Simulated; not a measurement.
## Geometry relaxation, with input and output: AlP

AlP (F-43m, 2 atoms in the cell), set up with DFT, PBEsol, plane waves, PAW.

The structure derives from an entry of the Crystallography Open Database.

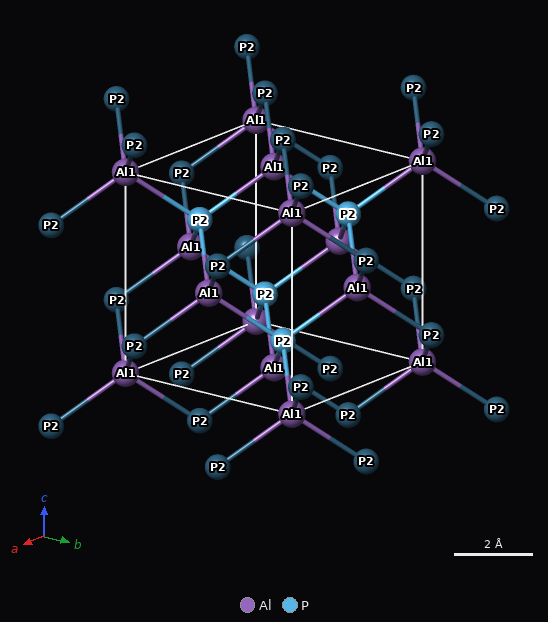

Fig. 1: The starting structure (ball-and-stick view of the cell 4 times as large as that of the calculation, set on its symmetry axes, seen at an oblique angle; neighbours outside the cell are drawn fainter; atoms are numbered from 1 in the order of the input).

The input
```yaml
crystal:
  lattice:
    - [0.0, 2.715222595, 2.715222595]
    - [2.715222595, 0.0, 2.715222595]
    - [2.715222595, 2.715222595, 0.0]
  atoms:
    - { symbol: Al, position: [0.0, 0.0, 0.0], spin: 1.0 }
    - { symbol: P, position: [0.75, 0.75, 0.75], spin: 2.0 }
basis:
  ecutwfc: "550 eV"
kpoints:
  mp_grid: { grid: [12, 12, 12] }
hamiltonian:
  xc: pbesol
scf:
  occupations: { method: fixed }
output:
  forces: true
  eigenvalues: true
  stress: true
relax:
  adjacent_minimum: "off"
  f_tol: 0.001
  max_steps: 60
  cell: { stress_tol: 0.02, p_target: 2.0 }
magnetization:
  spin_polarized: true
```

Machine: 1 thread of Intel Xeon @ 2.50GHz (Skylake/Cascade Lake), 189 GiB of memory available, shared host.

Command:
```bash
dft run input.yaml --threads 1 --pin off --max-ram 3072MiB --backend cpu --events-out ev --progress --plain --runs-dir out
```

The program's output
```
Error: inconsistent input (scf.occupations.method, magnetization): a σ = 0 step fill (method: fixed, or a smearing width below the step floor) with no hard lock on the total moment puts the same N_el/2 bands in each spin channel, which gives a total moment of zero, but the starting moments sum to +3.0000 μB; make the starting moments (crystal.atoms[].spin / magnetization.per_species / magnetization.initial_magnetization) sum to zero, or set magnetization.spin_locking.lock_magnetization: hard with an even integer magnetization.initial_magnetization, or use a smearing method with a finite width, such as fermi_dirac
```

Outcome

```csv
quantity,value
outcome,refused by the program
space group (tolerance 0.01 Å),F-43m (216)
```

Diagnosis

Settings chosen away from the usual ones: basis.ecutwfc set to 550 eV (from 420); magnetization set to {"spin_polarized": true}; kpoints.mp_grid.grid set to [12, 12, 12] (from [10, 10, 10]). The program refused the input: “inconsistent input (scf.occupations.method, magnetization): a σ = 0 step fill (method: fixed, or a smearing width below the step floor) with no hard lock on the total moment puts the same N_el/2 bands in each spin channel, which gives a total moment of zero, but the starting moments sum to +3.0000 μB …”

Cost: the run behind this (2 atoms in its input) lasted 0.27 s of wall time on one thread of Intel Xeon at 2.5 GHz (Skylake/Cascade Lake). The machine was shared, and the program was a development build.
